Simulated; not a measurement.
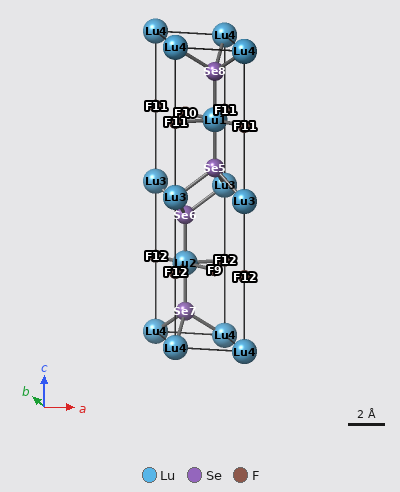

Figure 1. The structure (ball-and-stick view of the cell of the calculation, seen slightly off an axis; atoms are numbered from 1 in the order of the input).

LuSeF: band-structure calculation (part 1 of 2)

LuSeF (P6₃/mmc, 12 atoms in the cell), computed with DFT, r2SCAN+rVV10, plane waves, PAW, no spin polarisation.

The structure derives from a Materials Project entry. The geometry comes from this level: r2scan-rvv10. Figures and captions count atoms from 1; the log counts them from 0 in places.

The program's output
```
scf.n_extra_bands = 7 over 96 filled bands (N_el = 192.0): the run solves 103 bands
Engine: dft, aarch64-unknown-linux-gnu
Pseudopotentials: kind: paw
Pseudopotential: Lu, paw, valence charge 25, recommended cutoff 500 eV (meta_gga), Lu.paw
Pseudopotential: Se, paw, valence charge 16, recommended cutoff 500 eV (meta_gga), Se.paw
Pseudopotential: F, paw, valence charge 7, recommended cutoff 500 eV (meta_gga), F.paw
Functional definition: r2SCAN+rVV10
  parameter k0 = 0.174
  parameter k1 = 0.065
  parameter a1 = 4.9479
  exchange = r2scan_x(k0 = k0, k1 = k1, a1 = a1)
  correlation = r2scan_c + rvv10(11.95, 0.0093)
Crystal: 12 atoms, lattice volume = 239.060 Å³
Basis set: ecut = 500 eV, 6093 PW (Γ), exchange–correlation on 144×144×576 points (64 copies of the dense FFT grid, shifted against one another)
Bands: 103, of which v1, the nominal top of the filled ones, is band 96 counted from 1 (95 counted from 0)
Symmetry: 24 space group operations
Space group: P63/mmc (ITA 194), of the structure as read, at distance tolerance 6.2e-5 Å
k-points: 38 of 288
Non-local potential: Lu, projectors of the file, l = 0: 3, l = 1: 2, l = 2: 2, l = 3: 3
Non-local potential: Se, projectors of the file, l = 0: 2, l = 1: 2, l = 2: 3, l = 3: 1
Non-local potential: F, projectors of the file, l = 0: 2, l = 1: 2, l = 2: 1
PAW form: soft (Blöchl's): semilocal exchange-correlation on the pseudo side does not see the compensation charge
rVV10 density: all electrons in the spheres
PAW frozen core: Lu, regenerated for the run's functional (the file was generated under x = pbe(κ = 0.804, μ = 0.2195149727645171), c = pbe(β = 0.06672455060314922))
PAW frozen core: Se, regenerated for the run's functional (the file was generated under x = pbe(κ = 0.804, μ = 0.2195149727645171), c = pbe(β = 0.06672455060314922))
PAW frozen core: F, regenerated for the run's functional (the file was generated under x = pbe(κ = 0.804, μ = 0.2195149727645171), c = pbe(β = 0.06672455060314922))
PAW one-centre angular grid: Lu, 974 points (default); XC on 160 Gauss nodes
PAW one-centre angular grid: Se, 590 points (default); XC on 160 Gauss nodes
PAW one-centre angular grid: F, 302 points (default); XC on 160 Gauss nodes
Initial density: superposition of atomic densities (neutral atoms: chi_scale 0, normalization atom), corrected by the library's trained network
Initial wavefunctions: pseudopotential atomic-orbital guess
Functional: x = r2scan, c = r2scan + rvv10(b = 11.95, C = 0.0093); τ floored in thin density (d = 2e-4 eV/Å³)
SCF iter   1: F=—  HF=-84133.827176 eV  |F-HF|=—  |Δ(HF+E_count)|=         —  Δρ=7.03e-3  dr2=1.01e-1  dr2_τ=2.01e-1  ethr=1.77e-3  ⟨swp⟩=5.0  Hψ=16066  notcnv=0
preconditioner: auto → Resta (q_TF=auto, 2.630 Å⁻¹)  ε∞=5.4  [insulator: Δε(μ)=2.215 eV  Ē_g=13.733 eV  σ=0.030 eV  W_gap=1.00  n_scr=80 (ndim 8)  ℏωp=28.8 eV  f_vac=0.113  D(μ)=0.00/eV (n_scr^D=0)  ε∞_Penn≈5.4]
SCF iter   2: F=—  HF=-84133.926933 eV  |F-HF|=—  |Δ(HF+E_count)|=   9.98e-2  Δρ=5.13e-3  dr2=5.57e-2  dr2_τ=1.14e-2  ethr=5.24e-5  ⟨swp⟩=4.0  Hψ=9030  notcnv=0  defer=82
SCF iter   3: F=—  HF=-84133.889374 eV  |F-HF|=—  |Δ(HF+E_count)|=   3.76e-2  Δρ=2.72e-3  dr2=1.76e-2  dr2_τ=1.03e-3  ethr=2.90e-5  ⟨swp⟩=3.1  Hψ=7845  notcnv=0  defer=82
SCF iter   4: F=—  HF=-84133.888411 eV  |F-HF|=—  |Δ(HF+E_count)|=   9.63e-4  Δρ=5.34e-4  dr2=8.45e-4  dr2_τ=7.99e-5  ethr=9.16e-6  ⟨swp⟩=2.0  Hψ=6229  notcnv=0  defer=82
SCF iter   5: F=—  HF=-84133.888465 eV  |F-HF|=—  |Δ(HF+E_count)|=   5.36e-5  Δρ=3.00e-4  dr2=2.11e-4  dr2_τ=2.02e-5  ethr=4.40e-7  ⟨swp⟩=2.0  Hψ=7480  notcnv=0  defer=82
SCF iter   6: F=—  HF=-84133.888391 eV  |F-HF|=—  |Δ(HF+E_count)|=   7.36e-5  Δρ=1.59e-4  dr2=6.48e-5  dr2_τ=6.25e-6  ethr=1.10e-7  ⟨swp⟩=2.0  Hψ=7477  notcnv=0  defer=82
SCF iter   7: F=—  HF=-84133.888898 eV  |F-HF|=—  |Δ(HF+E_count)|=   5.07e-4  Δρ=5.39e-5  dr2=1.29e-5  dr2_τ=4.53e-7  ethr=3.37e-8  ⟨swp⟩=2.0  Hψ=7400  notcnv=0  defer=82
SCF iter   8: F=—  HF=-84133.888898 eV  |F-HF|=—  |Δ(HF+E_count)|=   1.20e-7  Δρ=1.96e-5  dr2=1.04e-6  dr2_τ=7.97e-8  ethr=6.70e-9  ⟨swp⟩=2.0  Hψ=7480  notcnv=0  defer=82
SCF iter   9: F=—  HF=-84133.888898 eV  |F-HF|=—  |Δ(HF+E_count)|=   1.23e-7  Δρ=6.05e-6  dr2=7.42e-8  dr2_τ=6.63e-9  ethr=5.21e-11  ⟨swp⟩=13.6  Hψ=39761  notcnv=0
SCF iter  10: F=-84133.888898 eV  HF=-84133.888898 eV  |F-HF|=3.02e-8  |Δ(HF+E_count)|=   1.21e-8  Δρ=4.74e-6  dr2=3.19e-8  dr2_τ=3.21e-9  ethr=3.86e-11  ⟨swp⟩=9.2  Hψ=31371  notcnv=0
SCF 1 converged in 10 iterations: F = -84133.888898 eV  dr2 = 3.19e-8
  greatest PAW one-centre occupation: 1.000 electrons in one spin orbital (limit 2), on the Se atom at site 7 (counted from 0), in its partial waves of l = 2
```

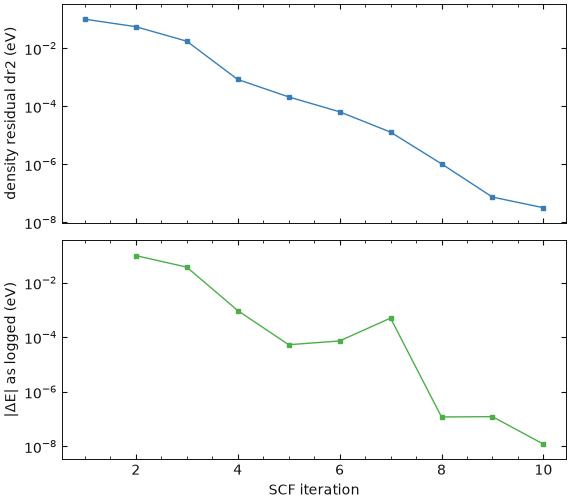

Figure 2. Convergence of the self-consistent field: density residual dr2 and size of the energy change against the SCF iteration. The residual falls at every step.

```
NSCF: frozen V_eff on 6 k-points
SCF converged after 10 iterations
Free energy (F): -84133.888898 eV
Harris-Foulkes:  -84133.888898 eV  (|F-HF|=3.02e-8)
Internal energy: -84133.888898 eV  (E = F + TS)
E sigma→0 (E₀):  -84133.888898 eV
Fermi energy:    10.882706 eV
--- Per-component energies (eV) ---
  E_band       = -1830.895516
  E_kinetic    = 2987.393588
  E_local      = -40590.022682  (includes V_loc(G=0)·N_el)
  E_nonlocal   = 185.616220
  E_hartree    = 17756.881048
  E_xc         = -1558.239111
  E_vxc        = -2059.678296  (∫ρ·V_xc dr)
  E_paw        = -38040.588796  (= ΣΔE_a)
  E_vpaw       = 2014.614190  (= ΣTr[D̂ρ^β])
  E_aug_tail   = 0.001860  (compensation charges beyond the density's cutoff)
  E_vtau       = 117.417659  (kinetic-family band-sum trace: ∫τ·v_τ [+ j·A + Jᵃ·Aᵃ] dr)
  E_ewald      = -24870.456470
  E_core_change = -4.474555  (= ΣΔE_core)
  E_smearing   = -0.000000  (= −TS)
  E_closure    = 0.000000  (closes the sum)
  Σ components = -84133.888898   (vs F -84133.888898, Δ=0.00e0)
--- Forces (eV/Å), atoms counted from 1 ---
  atom   1  Lu    -0.00000000    -0.00000000     0.00000000
  atom   2  Lu     0.00000000     0.00000000     0.00000000
  atom   3  Lu     0.00000000     0.00000000     0.00000000
  atom   4  Lu     0.00000000     0.00000000     0.00000000
  atom   5  Se     0.00000000     0.00000000    -0.00525135
  atom   6  Se     0.00000000    -0.00000000     0.00525135
  atom   7  Se     0.00000000    -0.00000000    -0.00525135
  atom   8  Se     0.00000000     0.00000000     0.00525135
  atom   9  F      0.00000000     0.00000000     0.00000000
  atom  10  F     -0.00000000    -0.00000000     0.00000000
  atom  11  F     -0.00000000     0.00000000     0.00000000
  atom  12  F     -0.00000000    -0.00000000     0.00000000
  max |Σ_I F_I| component: 6.14e-19 eV/Å
--- Stress (GPa, compression-positive) ---
       -0.014534       0.000000       0.000000
       -0.000000      -0.014534       0.000000
        0.000000       0.000000      -0.004793
  P = ⅓ Tr σ = -0.0113 GPa (-0.113 kbar)
--- Band table (eV; the first three rows and the last of 38) ---
  k-point 0: bands = ["-47.5124", "-47.5123", "-47.3134", "-47.3134", "-37.2337", "-37.2336", "-37.2335", "-37.2334", "-37.2273", "-37.2273", "-37.2273", "-37.2273", "-37.2271", "-37.2271", "-37.2271", "-37.2271", "-37.2051", "-37.2051", "-37.2051", "-37.2051", "-37.2051", "-37.2051", "-37.2051", "-37.2051", "-17.6375", "-17.6366", "-17.4752", "-17.4752", "-17.4752", "-17.4752", "-17.3727", "-17.3717", "-17.3307", "-17.3307", "-17.3307", "-17.3307", "-15.8936", "-15.8936", "-14.4412", "-14.4412", "-3.2478", "-3.1711", "-2.4483", "-2.3415", "2.3838", "2.3838", "2.3838", "2.3838", "3.8769", "3.9521", "5.2713", "5.2713", "5.2713", "5.2713", "5.3547", "5.3772", "5.4387", "5.4749", "5.4749", "5.4749", "5.4749", "5.4827", "5.5285", "5.5285", "5.5285", "5.5285", "5.5466", "5.5466", "5.5643", "5.5712", "5.5751", "5.5751", "5.5782", "5.5802", "5.5916", "5.5916", "5.5917", "5.5917", "5.5996", "5.5996", "5.6111", "6.0462", "6.0462", "6.0498", "6.0498", "6.4085", "7.6418", "7.9560", "7.9560", "8.0156", "8.0156", "8.9036", "9.6517", "9.6517", "9.8043", "9.8043", "12.9622", "13.3747", "13.3747", "13.4494", "13.4494", "13.6413", "14.1431"]
  k-point 1: bands = ["-47.5124", "-47.5124", "-47.3134", "-47.3134", "-37.2337", "-37.2337", "-37.2335", "-37.2335", "-37.2273", "-37.2273", "-37.2273", "-37.2273", "-37.2271", "-37.2271", "-37.2271", "-37.2271", "-37.2051", "-37.2051", "-37.2051", "-37.2051", "-37.2051", "-37.2051", "-37.2051", "-37.2051", "-17.6370", "-17.6370", "-17.4752", "-17.4752", "-17.4752", "-17.4752", "-17.3722", "-17.3722", "-17.3307", "-17.3307", "-17.3307", "-17.3307", "-15.8936", "-15.8936", "-14.4412", "-14.4412", "-3.2118", "-3.2118", "-2.3926", "-2.3926", "2.3838", "2.3838", "2.3838", "2.3838", "3.9110", "3.9110", "5.2713", "5.2713", "5.2713", "5.2713", "5.3585", "5.3585", "5.4749", "5.4749", "5.4749", "5.4749", "5.4769", "5.4769", "5.5285", "5.5285", "5.5285", "5.5285", "5.5466", "5.5466", "5.5686", "5.5686", "5.5751", "5.5751", "5.5805", "5.5805", "5.5916", "5.5916", "5.5916", "5.5916", "5.5996", "5.5996", "5.9151", "5.9151", "6.0480", "6.0480", "6.0480", "6.0480", "7.9849", "7.9849", "7.9849", "7.9849", "8.3322", "8.3322", "9.7275", "9.7275", "9.7275", "9.7275", "13.3429", "13.3429", "13.4182", "13.4182", "13.4182", "13.4182", "14.4866"]
  k-point 2: bands = ["-47.5121", "-47.5121", "-47.3132", "-47.3132", "-37.2337", "-37.2336", "-37.2335", "-37.2334", "-37.2273", "-37.2273", "-37.2273", "-37.2273", "-37.2271", "-37.2271", "-37.2271", "-37.2271", "-37.2051", "-37.2051", "-37.2051", "-37.2051", "-37.2051", "-37.2051", "-37.2050", "-37.2050", "-17.6365", "-17.6358", "-17.5659", "-17.5659", "-17.4780", "-17.4780", "-17.3707", "-17.3698", "-17.3390", "-17.3390", "-17.3325", "-17.3325", "-15.7703", "-15.7703", "-14.4680", "-14.4679", "-3.1972", "-3.1193", "-2.4455", "-2.3387", "2.4280", "2.4280", "2.4861", "2.4861", "3.8918", "3.9548", "5.2319", "5.2454", "5.2735", "5.2735", "5.3632", "5.4097", "5.4100", "5.4276", "5.4395", "5.4755", "5.4756", "5.4880", "5.5278", "5.5290", "5.5307", "5.5307", "5.5489", "5.5489", "5.5671", "5.5721", "5.5834", "5.5835", "5.5900", "5.5913", "5.5913", "5.5962", "5.5962", "5.6044", "5.6061", "5.6186", "5.6201", "5.9199", "5.9378", "6.0254", "6.0288", "6.4395", "7.3760", "7.7816", "7.9739", "8.0360", "8.2168", "9.0008", "9.3208", "9.4139", "9.5441", "9.6916", "12.9981", "13.2898", "13.3991", "13.4865", "13.6084", "13.8143", "14.1997"]
```

The r2SCAN+rVV10 single point behind this (12 atoms in its input) took 59 s on 4 threads of Arm Neoverse V2, with a peak memory of 2.2 GiB. Command: `dft run input.yaml --threads 4 --pin off --max-ram 4608MiB --backend cpu --events-out ev --progress --plain --runs-dir out`. The host was shared, so the time is rough. The program was a development build.
